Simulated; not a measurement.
# Single-point calculation, with input and output: Al24O36F (charge −1) (part 1 of 3)

System: Al24O36F (defect cell, 61 atoms in the cell, total charge −1).
Method: DFT PBE, scalar-relativistic, plane waves, PAW, spin-polarised.

The structure derives from a Materials Project entry.

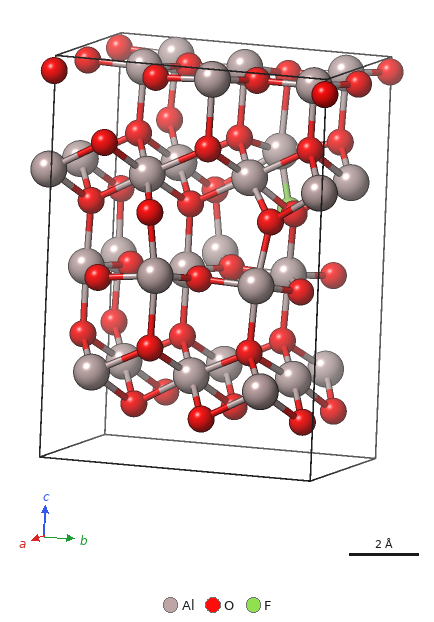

Figure 1. The structure (ball-and-stick view of the cell of the calculation, seen slightly off an axis). An atom can appear more than once, as a periodic image.

### Input
```yaml
crystal:
  lattice:
    - [-3.001686, -5.199075, -1.0e-06]
    - [7.504216, -2.599537, 0.0]
    - [0.0, 1.733025, 11.533428]
  atoms:
    - { symbol: Al, position: [0.3377497215, 0.1393840313, 0.2093638876] }
    - { symbol: Al, position: [0.8384087373, 0.1400875452, 0.2107725703] }
    - { symbol: Al, position: [0.6730662757, 0.4684564467, 0.2122976893] }
    - { symbol: Al, position: [0.7510387431, 0.2949083992, 0.7079966354] }
    - { symbol: Al, position: [0.1691803291, 0.4692687941, 0.2124512557] }
    - { symbol: Al, position: [0.2515974091, 0.2916781041, 0.708475337] }
    - { symbol: Al, position: [0.0042023838, 0.8039392241, 0.2111180772] }
    - { symbol: Al, position: [0.0962935597, 0.6276688931, 0.748447547] }
    - { symbol: Al, position: [0.5057003355, 0.8049152478, 0.2141558401] }
    - { symbol: Al, position: [0.5859129451, 0.6334050201, 0.710224496] }
    - { symbol: Al, position: [0.4268855779, 0.9696820501, 0.7090959547] }
    - { symbol: Al, position: [0.9145814647, 0.97061746, 0.7104545079] }
    - { symbol: Al, position: [0.1283315692, 0.0552953372, 0.4577649427] }
    - { symbol: Al, position: [0.6294182492, 0.0560722816, 0.4574747216] }
    - { symbol: Al, position: [0.4624928301, 0.3874910663, 0.4597962154] }
    - { symbol: Al, position: [0.5445234971, 0.2187578898, 0.9590520869] }
    - { symbol: Al, position: [0.9671667235, 0.3901474341, 0.4733708146] }
    - { symbol: Al, position: [0.0454392338, 0.216676625, 0.9598561818] }
    - { symbol: Al, position: [0.7942840742, 0.7223282366, 0.4575372384] }
    - { symbol: Al, position: [0.8769530883, 0.5508170888, 0.9664552086] }
    - { symbol: Al, position: [0.2973056323, 0.7226820361, 0.4568493152] }
    - { symbol: Al, position: [0.3839531354, 0.5515472622, 0.9686053918] }
    - { symbol: Al, position: [0.213505624, 0.88500089, 0.9646232511] }
    - { symbol: Al, position: [0.7120226444, 0.8868595395, 0.9617768543] }
    - { symbol: O, position: [0.4053286808, 0.1651498513, 0.4565716429] }
    - { symbol: O, position: [0.9054505121, 0.1654731887, 0.4518594146] }
    - { symbol: O, position: [0.7396341989, 0.4983242917, 0.4590125264] }
    - { symbol: O, position: [0.8221626312, 0.3289206304, 0.9551128987] }
    - { symbol: O, position: [0.2409612522, 0.4987079115, 0.45888103] }
    - { symbol: O, position: [0.3215690057, 0.3302276685, 0.9552648453] }
    - { symbol: O, position: [0.0713053115, 0.8345631985, 0.4495335448], spin: 0.2 }
    - { symbol: O, position: [0.1524437709, 0.6581047934, 0.9469350491] }
    - { symbol: O, position: [0.5692509889, 0.8346293619, 0.4367674404] }
    - { symbol: O, position: [0.6559179854, 0.6629819994, 0.9582299501] }
    - { symbol: O, position: [0.4867591607, 0.9967555839, 0.9593328183] }
    - { symbol: O, position: [0.9919798463, 0.9942359855, 0.9615939669] }
    - { symbol: O, position: [0.1745845822, 0.0641745569, 0.6258129891] }
    - { symbol: O, position: [0.6739479227, 0.0742391268, 0.6248998905] }
    - { symbol: O, position: [0.5078223171, 0.4011104336, 0.6268288562] }
    - { symbol: O, position: [0.5911519242, 0.2422153837, 0.1240971921] }
    - { symbol: O, position: [0.0031180145, 0.3700615651, 0.6313773783] }
    - { symbol: O, position: [0.0931768505, 0.2401321145, 0.1250423788] }
    - { symbol: O, position: [0.7790459062, 0.7624885443, 0.6184898306], spin: 0.2 }
    - { symbol: O, position: [0.928208832, 0.5720675339, 0.1248966691] }
    - { symbol: O, position: [0.4112800749, 0.761323258, 0.6180088022], spin: 0.2 }
    - { symbol: O, position: [0.4226134352, 0.5721600561, 0.1271126463] }
    - { symbol: O, position: [0.2580197045, 0.8987309283, 0.126140343] }
    - { symbol: O, position: [0.7574029261, 0.9046624229, 0.1271706635] }
    - { symbol: O, position: [0.0838108359, 0.0369558036, 0.2869243403] }
    - { symbol: O, position: [0.5802274209, 0.0417215273, 0.2858045746] }
    - { symbol: O, position: [0.4155291486, 0.3691009818, 0.290058611] }
    - { symbol: O, position: [0.4970781565, 0.196823693, 0.7901552773] }
    - { symbol: O, position: [0.915517457, 0.3695607102, 0.2889806986] }
    - { symbol: O, position: [0.9980457214, 0.1909328563, 0.7945566346] }
    - { symbol: O, position: [0.7500806556, 0.6968495076, 0.2872001947] }
    - { symbol: O, position: [0.823735569, 0.531984269, 0.7893890956] }
    - { symbol: O, position: [0.243835784, 0.6976385404, 0.2883017874] }
    - { symbol: O, position: [0.3399466902, 0.5318259598, 0.7896233628] }
    - { symbol: O, position: [0.1634829107, 0.862018796, 0.788514794] }
    - { symbol: O, position: [0.667100831, 0.871388207, 0.7973941663] }
    - { symbol: F, position: [0.0655249764, 0.6617700678, 0.6029443533], spin: 0.2 }
magnetization:
  spin_polarized: true
total_charge: -1
basis:
  ecutwfc: 420
  fft_grid_basis: typed
kpoints:
  mp_grid: { grid: [2, 2, 1] }
hamiltonian:
  xc: pbe
  pseudopotentials: { kind: paw }
scf:
  occupations: { method: gaussian, width: 0.05 }
output:
  forces: true
  stress: false
  eigenvalues: true
  bader: true
  write_density: true
  volumetric_format: npy
  populations: true
```

Run on 4 threads of Intel Xeon @ 2.50GHz (Skylake/Cascade Lake), 32 GiB of memory available, shared host.

Run as:
```bash
dft run input.yaml --threads 4 --pin off --max-ram 10240MiB --backend cpu --events-out ev --progress --plain --runs-dir out
```

### What the program printed
```
Engine: dft, x86_64-unknown-linux-gnu
Pseudopotentials: kind: paw
Pseudopotential: Al, paw, valence charge 3, recommended cutoff 420 eV (normal), Al.paw
Pseudopotential: O, paw, valence charge 6, recommended cutoff 420 eV (normal), O.paw
Pseudopotential: F, paw, valence charge 7, recommended cutoff 420 eV (normal), F.paw
Functional definition: PBE
  parameter kappa = 0.804
  parameter beta = 0.06672455060314922
  exchange = pbe_x(kappa = kappa, mu = beta*pi^2/3)
  correlation = pbe_c(beta = beta)
Crystal: 61 atoms, lattice volume = 539.972 Å³
Basis set: ecut = 420 eV, 10503 PW (Γ), exchange–correlation on 90×108×160 points (8 copies of the dense FFT grid, shifted against one another)
Bands: 210, of which v1, the nominal top of the filled ones, is band 148 counted from 1 (147 counted from 0)
Symmetry: 1 space group operations
Space group: P1 (ITA 1), of the structure as read, at distance tolerance 8.1e-5 Å
Magnetic group: BNS 1.1 (UNI 1), of the structure as read, at distance tolerance 8.1e-5 Å
k-points: 4
Non-local potential: Al, projectors of the file, l = 0: 2, l = 1: 2, l = 2: 1
Non-local potential: O, projectors of the file, l = 0: 2, l = 1: 2, l = 2: 1
Non-local potential: F, projectors of the file, l = 0: 2, l = 1: 2, l = 2: 1
PAW form: soft (Blöchl's): semilocal exchange-correlation on the pseudo side does not see the compensation charge
PAW one-centre angular grid: Al, 110 points (default); XC on 64 Gauss nodes
PAW one-centre angular grid: O, 110 points (default); XC on 64 Gauss nodes
PAW one-centre angular grid: F, 110 points (default); XC on 64 Gauss nodes
Initial density: superposition of atomic densities (chi_scale 0.1, normalization cell, long waves kept (reshape's long-wave potential 0.75 eV rms))
Starting moments: Σ|m| = 0.8 μB on 4 of 61 sites
Initial wavefunctions: pseudopotential atomic-orbital guess
Functional: x = pbe(κ = 0.804, μ = 0.2195149727645171), c = pbe(β = 0.06672455060314922)
SCF iter   1: F=—  HF=-34233.925965 eV  |F-HF|=—  |Δ(HF+E_count)|=         —  Δρ=7.06e-2 (↑6.78e-2 ↓7.06e-2)  dr2=1.04e2  dr2_m=1.67e-1  M=0.500 μB ∫|m|=0.596 μB  β_m=0.30  ethr=3.10e-3  ⟨swp⟩=6.1  Hψ=7327  notcnv=0  defer=313
preconditioner: auto → Resta (q_TF=auto, 2.468 Å⁻¹)  ε∞=3.4  [insulator: Δε(μ)=0.299 eV  Ē_g=17.804 eV  σ=0.050 eV  W_gap=1.00  n_scr=140 (ndim 8)  ℏωp=27.5 eV  f_vac=0.000  D(μ)=0.00/eV (n_scr^D=0)  ε∞_Penn≈3.4]
spin=Collinear: Resta preconditioning applied to the charge; magnetization (m = ρ↑ − ρ↓) channel mixes plain (no charge-response kernel on spin).
SCF iter   2: F=—  HF=-34210.761561 eV  |F-HF|=—  |Δ(HF+E_count)|=    2.32e1  Δρ=3.35e-2 (↑3.11e-2 ↓3.35e-2)  dr2=2.36e1  dr2_m=1.28e-1  M=0.000 μB ∫|m|=0.143 μB  β_m=0.30  ethr=3.10e-3  ⟨swp⟩=3.2  Hψ=3196  notcnv=0  defer=448
SCF iter   3: F=—  HF=-34205.177261 eV  |F-HF|=—  |Δ(HF+E_count)|=    5.58e0  Δρ=1.86e-2 (↑1.72e-2 ↓1.86e-2)  dr2=4.72e0  dr2_m=6.62e-2  M=0.488 μB ∫|m|=0.546 μB  β_m=0.30  ethr=3.10e-3  ⟨swp⟩=2.1  Hψ=3059  notcnv=0  defer=448
SCF iter   4: F=—  HF=-34204.863098 eV  |F-HF|=—  |Δ(HF+E_count)|=   3.14e-1  Δρ=1.44e-2 (↑1.25e-2 ↓1.44e-2)  dr2=1.94e0  dr2_m=7.90e-2  M=0.000 μB ∫|m|=0.110 μB  β_m=0.30  ethr=1.59e-3  ⟨swp⟩=1.8  Hψ=1957  notcnv=0  defer=448
SCF iter   5: F=—  HF=-34204.721008 eV  |F-HF|=—  |Δ(HF+E_count)|=   1.42e-1  Δρ=5.86e-3 (↑4.55e-3 ↓5.86e-3)  dr2=3.01e-1  dr2_m=4.27e-2  M=0.000 μB ∫|m|=0.088 μB  β_m=0.30  ethr=6.54e-4  ⟨swp⟩=2.0  Hψ=1833  notcnv=0  defer=448
SCF iter   6: F=—  HF=-34204.740650 eV  |F-HF|=—  |Δ(HF+E_count)|=   1.96e-2  Δρ=2.97e-3 (↑2.17e-3 ↓2.97e-3)  dr2=6.96e-2  dr2_m=2.32e-2  M=0.000 μB ∫|m|=0.069 μB  β_m=0.30  ethr=1.02e-4  ⟨swp⟩=2.8  Hψ=2346  notcnv=0  defer=448
SCF iter   7: F=—  HF=-34204.746350 eV  |F-HF|=—  |Δ(HF+E_count)|=   5.70e-3  Δρ=1.61e-3 (↑1.53e-3 ↓1.61e-3)  dr2=5.86e-2  dr2_m=3.03e-3  M=0.125 μB ∫|m|=0.156 μB  β_m=0.30  ethr=2.35e-5  ⟨swp⟩=2.8  Hψ=2832  notcnv=0  defer=448
SCF iter   8: F=—  HF=-34204.746544 eV  |F-HF|=—  |Δ(HF+E_count)|=   1.94e-4  Δρ=2.14e-3 (↑9.27e-4 ↓2.14e-3)  dr2=1.92e-2  dr2_m=1.08e-2  M=0.004 μB ∫|m|=0.051 μB  β_m=0.30  ethr=1.98e-5  ⟨swp⟩=2.0  Hψ=2098  notcnv=0  defer=448
SCF iter   9: F=—  HF=-34204.746597 eV  |F-HF|=—  |Δ(HF+E_count)|=   5.30e-5  Δρ=8.45e-4 (↑8.45e-4 ↓5.07e-4)  dr2=3.10e-3  dr2_m=1.90e-3  M=0.054 μB ∫|m|=0.080 μB  β_m=1.00  ethr=6.49e-6  ⟨swp⟩=2.0  Hψ=2136  notcnv=0  defer=448
SCF iter  10: F=—  HF=-34204.747087 eV  |F-HF|=—  |Δ(HF+E_count)|=   4.90e-4  Δρ=4.69e-4 (↑2.86e-4 ↓4.69e-4)  dr2=4.75e-4  dr2_m=6.71e-4  M=0.027 μB ∫|m|=0.045 μB  β_m=0.30  ethr=1.05e-6  ⟨swp⟩=2.0  Hψ=2648  notcnv=0  defer=448
SCF iter  11: F=—  HF=-34204.747363 eV  |F-HF|=—  |Δ(HF+E_count)|=   2.76e-4  Δρ=3.81e-4 (↑2.09e-4 ↓3.81e-4)  dr2=3.65e-4  dr2_m=4.21e-4  M=0.026 μB ∫|m|=0.040 μB  β_m=0.30  ethr=1.60e-7  ⟨swp⟩=2.0  Hψ=1692  notcnv=0  defer=448
Mixer restart at iter 11: flushing history
spin-set hold released at iteration 11 (site moments contracting): the magnetisation degrees of freedom join the quasi-Newton model from the next iteration; the mixer history was flushed
SCF iter  12: F=—  HF=-34204.747490 eV  |F-HF|=—  |Δ(HF+E_count)|=   1.28e-4  Δρ=1.99e-4 (↑1.99e-4 ↓1.44e-4)  dr2=2.27e-5  dr2_m=1.40e-4  M=0.031 μB ∫|m|=0.042 μB  β_m=0.43  ethr=1.23e-7  ⟨swp⟩=2.0  Hψ=2133  notcnv=0  defer=448
SCF iter  13: F=—  HF=-34204.747685 eV  |F-HF|=—  |Δ(HF+E_count)|=   1.95e-4  Δρ=2.89e-4 (↑9.79e-5 ↓2.89e-4)  dr2=3.84e-4  dr2_m=1.81e-4  M=0.023 μB ∫|m|=0.032 μB  β_m=0.34  ethr=7.66e-9  ⟨swp⟩=2.5  Hψ=2441  notcnv=0  defer=448
SCF iter  14: F=—  HF=-34204.747732 eV  |F-HF|=—  |Δ(HF+E_count)|=   4.75e-5  Δρ=6.89e-5 (↑6.89e-5 ↓4.77e-5)  dr2=2.70e-6  dr2_m=1.65e-5  M=0.024 μB ∫|m|=0.029 μB  β_m=0.71  ethr=7.66e-9  ⟨swp⟩=2.5  Hψ=2870  notcnv=0  defer=448
SCF iter  15: F=—  HF=-34204.750873 eV  |F-HF|=—  |Δ(HF+E_count)|=   3.14e-3  Δρ=2.21e-5 (↑2.21e-5 ↓1.93e-5)  dr2=1.22e-6  dr2_m=1.51e-6  M=0.020 μB ∫|m|=0.023 μB  β_m=0.86  ethr=9.11e-10  ⟨swp⟩=3.0  Hψ=3322  notcnv=0  defer=448
SCF iter  16: F=—  HF=-34204.750875 eV  |F-HF|=—  |Δ(HF+E_count)|=   2.17e-6  Δρ=1.42e-5 (↑7.14e-6 ↓1.42e-5)  dr2=9.75e-7  dr2_m=4.03e-7  M=0.019 μB ∫|m|=0.022 μB  β_m=0.88  ethr=4.12e-10  ⟨swp⟩=2.6  Hψ=2426  notcnv=0  defer=448
SCF iter  17: F=—  HF=-34204.750875 eV  |F-HF|=—  |Δ(HF+E_count)|=   1.66e-7  Δρ=7.46e-6 (↑5.73e-6 ↓7.46e-6)  dr2=3.01e-7  dr2_m=1.25e-7  M=0.019 μB ∫|m|=0.021 μB  β_m=0.76  ethr=3.30e-10  ⟨swp⟩=2.5  Hψ=2420  notcnv=0  defer=448
SCF iter  18: F=—  HF=-34204.750875 eV  |F-HF|=—  |Δ(HF+E_count)|=   2.31e-8  Δρ=3.72e-6 (↑3.33e-6 ↓3.72e-6)  dr2=1.25e-8  dr2_m=5.56e-8  M=0.018 μB ∫|m|=0.021 μB  β_m=0.88  ethr=3.38e-11  ⟨swp⟩=18.4  Hψ=10988  notcnv=0
SCF iter  19: F=—  HF=-34204.750875 eV  |F-HF|=—  |Δ(HF+E_count)|=   1.15e-7  Δρ=1.40e-6 (↑1.40e-6 ↓1.24e-6)  dr2=1.19e-8  dr2_m=4.76e-9  M=0.018 μB ∫|m|=0.020 μB  β_m=0.85  ethr=4.21e-12  ⟨swp⟩=4.0  Hψ=4227  notcnv=0
SCF iter  20: F=-34204.750875 eV  HF=-34204.750875 eV  |F-HF|=1.78e-9  |Δ(HF+E_count)|=   1.15e-8  Δρ=4.86e-7 (↑4.38e-7 ↓4.86e-7)  dr2=2.87e-9  dr2_m=1.93e-10  M=0.017 μB ∫|m|=0.020 μB  ethr=4.02e-12  ⟨swp⟩=4.0  Hψ=3816  notcnv=0
SCF 1 converged in 20 iterations: F = -34204.750875 eV  dr2 = 2.87e-9
  greatest PAW one-centre occupation: 0.937 electrons in one spin orbital (limit 2), on the F atom at site 60 (counted from 0), in its partial waves of l = 0
```

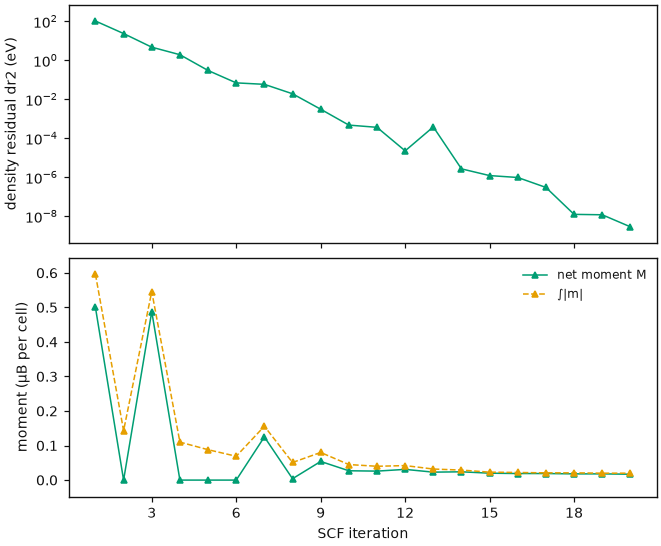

Figure 2. Convergence of the self-consistent field: density residual dr2 and magnetic moment against the SCF iteration. The residual comes down, with one marked jump up, by a factor of about 15, at step 13. The net moment goes from 0.5 to 0.0 μB per cell, and ∫|m| falls to zero.

```
SCF converged after 20 iterations
Magnetization: 0.0173 μB (148.0086 up, 147.9914 down)
Absolute magnetization: 0.0196 μB (∫|ρ↑−ρ↓|, with the PAW one-centre terms)
Spin contamination: 0.0000 ħ² per cell (⟨S²⟩ above its minimum at these occupations)
Per-site moments (μB) at R_I (Å): [(4.6927112327947425e-7, 0.7908158573108128), (4.6841248488336426e-7, 0.7973490443979445), (3.9529986290782326e-7, 0.7925841233161721), (-1.8686871478936503e-6, 0.7720970027247303), (3.5244610568843705e-7, 0.7940502214370498), (-4.855822398722879e-7, 0.769670045606083), (4.973519342536915e-7, 0.8008786226090506), (-1.3947690929949044e-5, 0.7109108764616575), (1.4230866702224331e-7, 0.8083372171782088), (-4.358642847524062e-5, 0.7724319861103125), (-1.3572221159559438e-5, 0.7848623025982093), (-1.4534913944983972e-5, 0.7869086300287673), (-1.0583344676373158e-7, 0.7082206778421138), (1.6003043384582976e-7, 0.7118150110460597), (-4.939082624102203e-7, 0.7133063674268862), (1.5813480517214948e-7, 0.7142901510175674), (-2.7111497436746204e-7, 0.7172799781025807), (1.5654468188485954e-7, 0.7162567352582232), (-1.545168068898943e-5, 0.7211698784435072), (-2.135299294988425e-7, 0.7118721604062958), (-1.484992329611344e-5, 0.7213024825921285), (-1.6381837112463816e-7, 0.7101025552993112), (-1.096816216720013e-6, 0.7084220820161495), (-1.4119584921264842e-6, 0.7158154137103557), (-1.0721374859984005e-6, 0.7127327618861287), (-1.038617952470172e-6, 0.7127274130071002), (-1.2904283256578676e-5, 0.7137799358065156), (-6.161929552452136e-7, 0.7118721604062958), (-1.2843702328262366e-5, 0.7133063674268862), (-5.721608622255183e-7, 0.7101025552993112), (-1.2334672745683386e-5, 0.7082206778421138), (-6.440516174573829e-7, 0.7247104118550781), (-1.0533035253315018e-5, 0.7118150110460597), (-9.853054201191003e-7, 0.7119310633524157), (-2.5445786024890597e-6, 0.7101289481131846), (-2.3944765210848722e-6, 0.7084220820161495), (-5.653327751368866e-6, 0.8001311917490935), (2.1924838524188912e-5, 0.786725375514628), (-1.1847358251605483e-5, 0.7948232710912145), (-1.7283727318795485e-7, 0.7853821484004591), (-1.1095396011444055e-5, 0.76142175959835), (-7.3520830509192345e-9, 0.786052395007795), (0.006717153364522644, 0.7735473006387282), (1.7321399699213548e-7, 0.7540457477052538), (0.006534503178283597, 0.7724319861103125), (8.952174218867706e-8, 0.754318475390645), (1.2169669451476004e-7, 0.7685455178921773), (7.58905672038029e-8, 0.7868703390801919), (-8.122305849506006e-7, 0.8000618915796708), (-1.4427967503236266e-6, 0.7908158573108128), (-1.1907101347461363e-6, 0.8046288049534325), (1.7686134543631855e-7, 0.8008908066828914), (-7.272900912177903e-7, 0.7935283893504695), (3.0988581826301585e-7, 0.786777552211914), (-9.867727370439976e-7, 0.7925841233161721), (-1.2205989984291394e-5, 0.7435588279256022), (-8.707943343783532e-7, 0.7942555796582357), (-1.2274776708217728e-5, 0.7407993556211746), (6.036208536001003e-5, 0.7637442043582077), (-9.466692259123172e-6, 0.7821086716176924), (0.0030394116286398816, 0.7109108764616575)]
Free energy (F): -34204.750875 eV
Harris-Foulkes:  -34204.750875 eV  (|F-HF|=1.78e-9)
Internal energy: -34204.746772 eV  (E = F + TS)
E sigma→0 (E₀):  -34204.748824 eV
Entropy (-TS):   -0.004103 eV (-0.067 meV/atom)
Fermi energy:    12.092203 eV
--- Per-component energies (eV) ---
  E_band       = 293.675923
  E_kinetic    = 7333.099829
  E_local      = -12993.461240  (includes V_loc(G=0)·N_el)
  E_nonlocal   = 2034.327709
  E_hartree    = 4844.685733
  E_xc         = -3769.253618
  E_vxc        = -4294.094867  (∫ρ·V_xc dr)
  E_paw        = -17139.796761  (= ΣΔE_a)
  E_vpaw       = -1475.661676  (= ΣTr[D̂ρ^β])
  E_aug_tail   = 0.093513  (compensation charges beyond the density's cutoff)
  E_ewald      = -14514.441937
  E_smearing   = -0.004103  (= −TS)
  E_closure    = 0.000000  (closes the sum)
  E_deformation_potential = -17.845234  (in the stress; not in F)
  Σ components = -34204.750875   (vs F -34204.750875, Δ=0.00e0)
```

Run time: the run behind this (61 atoms in its input) took 4.5 min on 4 threads of Intel Xeon Platinum 8259CL (Skylake/Cascade Lake). The machine was shared with other jobs. The program was a development build.
